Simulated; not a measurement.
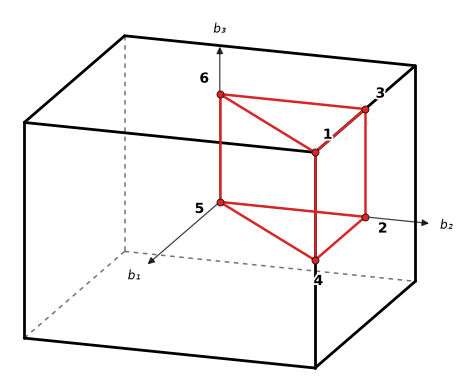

Crystal: NaSbSe2, the end point of a relaxation with DFT, HSE06, plane waves, PAW; the starting structure was generated, so it need not be a known form of this composition. The first Brillouin zone of a primitive tetragonal lattice (tP; extended symbol tP1) is drawn with its special points numbered. Geometry calculated from the standardised cell; symmetry tolerance 0.002 Å.

a = 4.142 Å, b = 4.142 Å, c = 5.637 Å, α = 90.00°, β = 90.00°, γ = 90.00°.

Labels and path follow the convention of Hinuma et al. (2017), as computed by seekpath; the arrows show the directions of the reciprocal primitive vectors b₁, b₂, b₃, in which coordinates are given.

Question: Which special point is each number?

Answer:
```
no.  label      coordinates
  1      A  (1/2, 1/2, 1/2)
  2      X      (0, 1/2, 0)
  3      R    (0, 1/2, 1/2)
  4      M    (1/2, 1/2, 0)
  5      Γ        (0, 0, 0)
  6      Z      (0, 0, 1/2)
```

The HSE06 relaxation behind this (4 atoms in its input) took 2.3 min of wall time on 2 threads of Arm Neoverse V2. The command was `dft run input.yaml --threads 2 --pin off --max-ram 2211MiB --backend cpu --events-out ev --progress --plain --runs-dir out`. The host was shared with other jobs. The program was a development build.
